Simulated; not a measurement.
## Run report: ScAu₂, single-point calculation

- system: ScAu₂ (3 atoms in the cell)
- method: DFT PBE, scalar-relativistic, plane waves, PAW, no spin polarisation

The structure derives from a Materials Project entry. Figures and captions count atoms from 1; the log counts them from 0 in places.

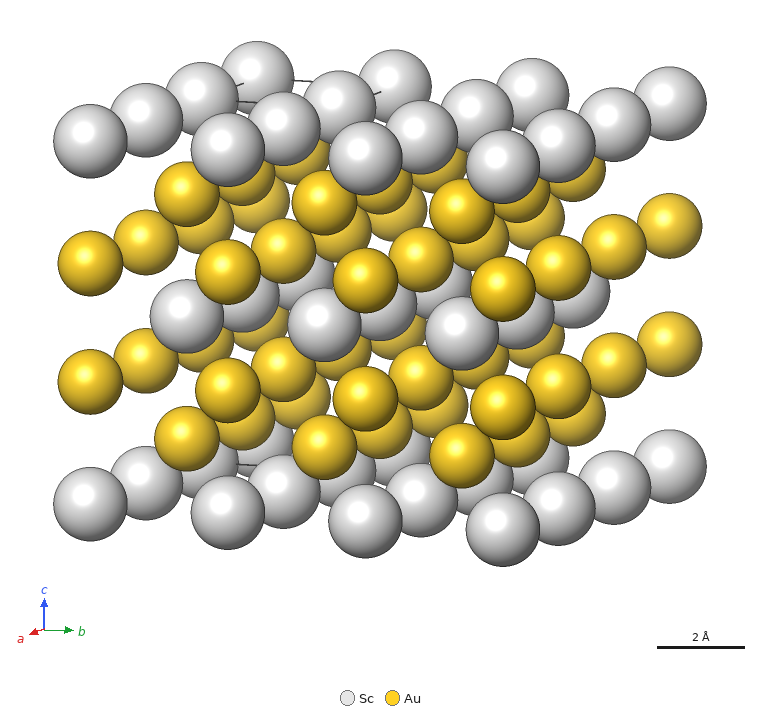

Fig. 1: The input geometry (spheres-only view of the cell 2 times as large as that of the calculation, set on its symmetry axes, repeated 3 × 3 × 1, seen slightly off an axis).

## Input
```yaml
crystal:
  lattice:
    - [0.0, -3.4218751712, 0.0]
    - [3.4218751712, 0.0, 0.0]
    - [-1.7109375856, 1.7109375856, 4.2370550246]
  atoms:
    - { symbol: Sc, position: [0.0, 0.0, 0.0] }
    - { symbol: Au, position: [0.66310853, 0.66310853, 0.32621706] }
    - { symbol: Au, position: [0.33689147, 0.33689147, 0.67378294] }
basis:
  ecutwfc: 420
  fft_grid_basis: typed
kpoints:
  mp_grid: { grid: [10, 10, 10] }
hamiltonian:
  xc: pbe
  pseudopotentials: { kind: paw }
scf:
  occupations: { method: gaussian, width: 0.05 }
output:
  forces: true
  stress: true
  eigenvalues: true
  bader: true
  write_density: true
  volumetric_format: npy
  elf: true
```

Machine: 1 thread of Arm Neoverse N1, 98 GiB of memory available, shared host.

Launch command:
```bash
dft run input.yaml --threads 1 --pin off --max-ram 2560MiB --backend cpu --events-out ev --progress --plain --runs-dir out
```

## The program's output
```
Engine: dft, aarch64-unknown-linux-gnu
Pseudopotentials: kind: paw
Pseudopotential: Sc, paw, valence charge 11, recommended cutoff 420 eV (normal), Sc.paw
Pseudopotential: Au, paw, valence charge 19, recommended cutoff 420 eV (normal), Au.paw
Functional definition: PBE
  parameter kappa = 0.804
  parameter beta = 0.06672455060314922
  exchange = pbe_x(kappa = kappa, mu = beta*pi^2/3)
  correlation = pbe_c(beta = beta)
Crystal: 3 atoms, lattice volume = 49.613 Å³
Basis set: ecut = 420 eV, 959 PW (Γ), exchange–correlation on 48×48×72 points (8 copies of the dense FFT grid, shifted against one another)
Bands: 30, of which v1, the nominal top of the filled ones, is band 25 counted from 1 (24 counted from 0)
Symmetry: 16 space group operations
Space group: I4/mmm (ITA 139), of the structure as read, at distance tolerance 3.7e-5 Å
k-points: 102 of 1000
Non-local potential: Sc, projectors of the file, l = 0: 3, l = 1: 2, l = 2: 3, l = 3: 1
Non-local potential: Au, projectors of the file, l = 0: 3, l = 1: 2, l = 2: 2, l = 3: 1
PAW form: soft (Blöchl's): semilocal exchange-correlation on the pseudo side does not see the compensation charge
PAW one-centre angular grid: Sc, 590 points (default); XC on 64 Gauss nodes
PAW one-centre angular grid: Au, 590 points (default); XC on 64 Gauss nodes
Initial density: superposition of atomic densities (neutral atoms: chi_scale 0, normalization atom), corrected by the library's trained network
Initial wavefunctions: pseudopotential atomic-orbital guess
Functional: x = pbe(κ = 0.804, μ = 0.2195149727645171), c = pbe(β = 0.06672455060314922)
SCF iter   1: F=—  HF=-28436.591290 eV  |F-HF|=—  |Δ(HF+E_count)|=         —  Δρ=2.55e-3  dr2=9.76e-4  ethr=1.77e-3  ⟨swp⟩=4.5  Hψ=10101  notcnv=0
preconditioner: auto → Kerker (q_TF=auto, 2.723 Å⁻¹)  [metal: Δε(μ)=0.007 eV  Ē_g=11.961 eV  σ=0.050 eV  W_gap=0.08  n_scr=14 (ndim 8)  ℏωp=29.4 eV  f_vac=0.000  D(μ)=1.11/eV (n_scr^D=10)]
SCF iter   2: F=—  HF=-28436.592898 eV  |F-HF|=—  |Δ(HF+E_count)|=   1.61e-3  Δρ=1.45e-3  dr2=3.39e-4  ethr=1.99e-6  ⟨swp⟩=2.6  Hψ=5471  notcnv=0
SCF iter   3: F=—  HF=-28436.593133 eV  |F-HF|=—  |Δ(HF+E_count)|=   2.35e-4  Δρ=2.19e-4  dr2=2.21e-5  ethr=6.92e-7  ⟨swp⟩=2.0  Hψ=4478  notcnv=0
SCF iter   4: F=—  HF=-28436.593137 eV  |F-HF|=—  |Δ(HF+E_count)|=   3.88e-6  Δρ=8.17e-5  dr2=3.23e-6  ethr=4.52e-8  ⟨swp⟩=2.6  Hψ=4322  notcnv=0
SCF iter   5: F=—  HF=-28436.593137 eV  |F-HF|=—  |Δ(HF+E_count)|=   1.34e-7  Δρ=2.09e-5  dr2=3.34e-7  ethr=6.58e-9  ⟨swp⟩=2.7  Hψ=4604  notcnv=0
SCF iter   6: F=-28436.593137 eV  HF=-28436.593137 eV  |F-HF|=7.33e-9  |Δ(HF+E_count)|=   2.76e-8  Δρ=6.26e-6  dr2=2.18e-8  ethr=2.04e-10  ⟨swp⟩=6.9  Hψ=11013  notcnv=0
SCF 1 converged in 6 iterations: F = -28436.593137 eV  dr2 = 2.18e-8
  greatest PAW one-centre occupation: 1.000 electrons in one spin orbital (limit 2), on the Au atom at site 2 (counted from 0), in its partial waves of l = 0
SCF converged after 6 iterations
Free energy (F): -28436.593137 eV
Harris-Foulkes:  -28436.593137 eV  (|F-HF|=7.33e-9)
Internal energy: -28436.591746 eV  (E = F + TS)
E sigma→0 (E₀):  -28436.592441 eV
Entropy (-TS):   -0.001391 eV (-0.464 meV/atom)
Fermi energy:    19.595779 eV
--- Per-component energies (eV) ---
  E_band       = -542.056709
  E_kinetic    = 1479.347148
  E_local      = -4279.740672  (includes V_loc(G=0)·N_el)
  E_nonlocal   = 224.316466
  E_hartree    = 1778.921486
  E_xc         = -566.485767
  E_vxc        = -687.934314  (∫ρ·V_xc dr)
  E_paw        = -20366.315503  (= ΣΔE_a)
  E_vpaw       = -835.890623  (= ΣTr[D̂ρ^β])
  E_aug_tail   = 0.002837  (compensation charges beyond the density's cutoff)
  E_ewald      = -6706.637741
  E_smearing   = -0.001391  (= −TS)
  E_closure    = -0.000000  (closes the sum)
  Σ components = -28436.593137   (vs F -28436.593137, Δ=0.00e0)
--- Forces (eV/Å), atoms counted from 1 ---
  atom   1  Sc     0.00000000     0.00000000     0.00000000
  atom   2  Au     0.00000000    -0.00000000     0.11545494
  atom   3  Au    -0.00000000    -0.00000000    -0.11545494
  max |Σ_I F_I| component: 3.47e-18 eV/Å
--- Stress (GPa, compression-positive) ---
       19.260228      -0.000000       0.000000
       -0.000000      19.260228       0.000000
        0.000000       0.000000      22.331437
  P = ⅓ Tr σ = 20.2840 GPa (202.840 kbar)
--- Band table (eV; the first three rows and the last of 102) ---
  k-point 0: bands = ["-86.6481", "-86.6336", "-38.1715", "-38.0925", "-38.0925", "-38.0183", "-38.0130", "-38.0130", "-29.8471", "-8.5230", "-8.4612", "-8.4612", "10.1957", "13.1477", "13.8144", "14.0364", "14.1430", "14.5141", "14.7959", "14.7959", "14.9668", "14.9668", "16.2516", "18.6799", "20.9354", "21.0097", "21.0097", "22.5055", "22.7042", "25.9814"]
  k-point 1: bands = ["-86.6478", "-86.6339", "-38.1680", "-38.0934", "-38.0934", "-38.0219", "-38.0121", "-38.0121", "-29.8468", "-8.5244", "-8.4610", "-8.4610", "10.3040", "13.0774", "13.5895", "14.0599", "14.2833", "14.5851", "14.5851", "14.6101", "15.1873", "15.1873", "16.2129", "18.3521", "20.9194", "21.0691", "21.0691", "22.7201", "22.7666", "26.0725"]
  k-point 2: bands = ["-86.6470", "-86.6346", "-38.1581", "-38.0957", "-38.0957", "-38.0322", "-38.0098", "-38.0098", "-29.8460", "-8.5283", "-8.4604", "-8.4604", "10.6158", "12.9247", "13.2313", "14.1254", "14.3498", "14.3498", "14.3784", "14.8311", "15.4429", "15.4429", "16.1082", "17.7076", "20.8762", "21.2624", "21.2624", "22.7611", "23.0334", "26.6211"]
  k-point 101: bands = ["-86.6423", "-86.6385", "-38.1403", "-38.1231", "-38.1202", "-38.0455", "-38.0100", "-38.0072", "-29.8231", "-8.5947", "-8.5937", "-8.4985", "12.6707", "13.1319", "13.4303", "13.5912", "14.5498", "14.8154", "15.0769", "15.8332", "15.9416", "15.9728", "17.0328", "18.3188", "18.3769", "20.7101", "22.4570", "23.1836", "23.2356", "23.4807"]
--- Bader charges: 3 sites ---
  site symbol  charge [e]  shift [e]
     0     Sc      1.5821     0.0000
     1     Au     -0.7909     0.0000
     2     Au     -0.7912     0.0000
  estimated error of the sums over rays = 5.1e-4 e
```

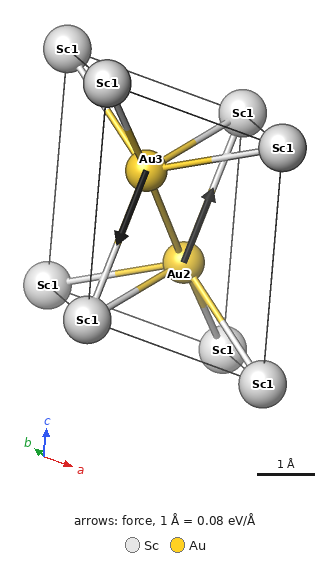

Fig. 2: Forces on the atoms as black arrows (ball-and-stick view of the cell of the calculation, seen slightly off an axis; atoms are numbered from 1 in the order of the input). The largest act on Au2, Au3 (0.12 eV/Å). The geometry is not a stationary point of this energy.

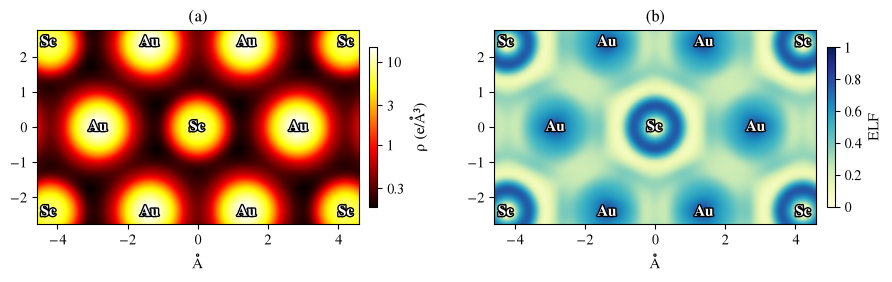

Fig. 3: (a) valence pseudo-density; (b) ELF on the (110) plane of the conventional cell. Au–Au (2.76 Å): ρ is about 0.37 e/Å³ halfway; the ELF is about 0.25 at the midpoint; no localised pair between them. Sc–Au (2.79 Å): ρ is about 0.28 e/Å³ halfway, with its minimum of 0.25 e/Å³ about 1.3 Å from Sc; the ELF is about 0.30 at the midpoint, as expected for ionic bonding with no shared pair. Au–Au (2.83 Å): ρ at the midpoint is about 0.31 e/Å³; the ELF is about 0.25 at the midpoint (no localised pair between them). Sc–Au (2.85 Å): ρ at the midpoint is about 0.26 e/Å³, with its minimum of 0.23 e/Å³ about 1.2 Å from Sc; the ELF is about 0.30 at the midpoint, as expected for ionic bonding with no shared pair. Away from the nuclei the density in this plane falls to 0.18 e/Å³ at its lowest. The strong features right at Sc and Au lie inside the PAW spheres (semicore, d or f shells) and say nothing about bonding. The plotted fields are those of the smooth pseudo-waves, so they aren't physical inside the PAW spheres.

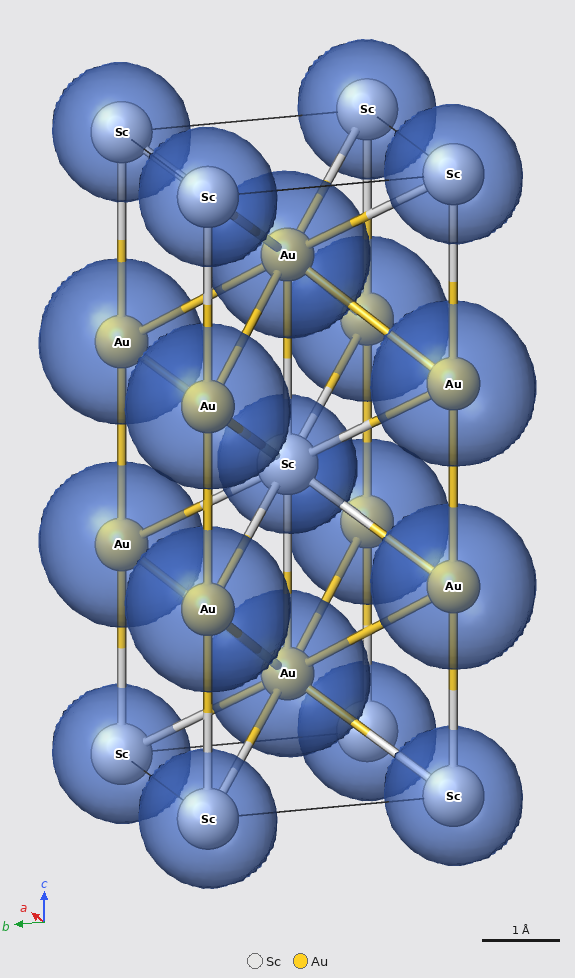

Fig. 4: Isosurface of the valence electron density at 0.6 e/Å³ (blue), seen at an oblique angle. Sticks mark near contacts. The outline is the cell set on symmetry axes. At this value the density breaks into separate islands; it holds about 80 % of the electrons treated as valence (semicore included). It is pinched off along the Au–Au (2.76 Å), Sc–Au (2.79 Å), Au–Au (2.83 Å) and Sc–Au (2.85 Å) contacts. On the grid the lowest density along these lines, outside the cores, is 0.37 e/Å³ (Au–Au, 2.76 Å), 0.25 e/Å³ (Sc–Au, 2.79 Å), 0.31 e/Å³ (Au–Au, 2.83 Å) and 0.23 e/Å³ (Sc–Au, 2.85 Å).

## Key numbers

| quantity | value |
| --- | --- |
| outcome | converged |
| space group (tolerance 0.01 Å) | I4/mmm (139) |
| electrons treated | 49 |
| free energy | −28436.5931 eV |
| Fermi energy | 19.596 eV |
| gap on the k-point mesh | none (metallic) |
| pressure | 20.28 GPa |
| largest force (length of the vector) | 0.115 eV/Å |
| wall time | 49 s |
| peak memory | 0.4 GiB |

Spin–orbit coupling is left out, which matters for Au. The cell is under a pressure of 20 GPa at this level, so it is not at its volume of zero pressure.
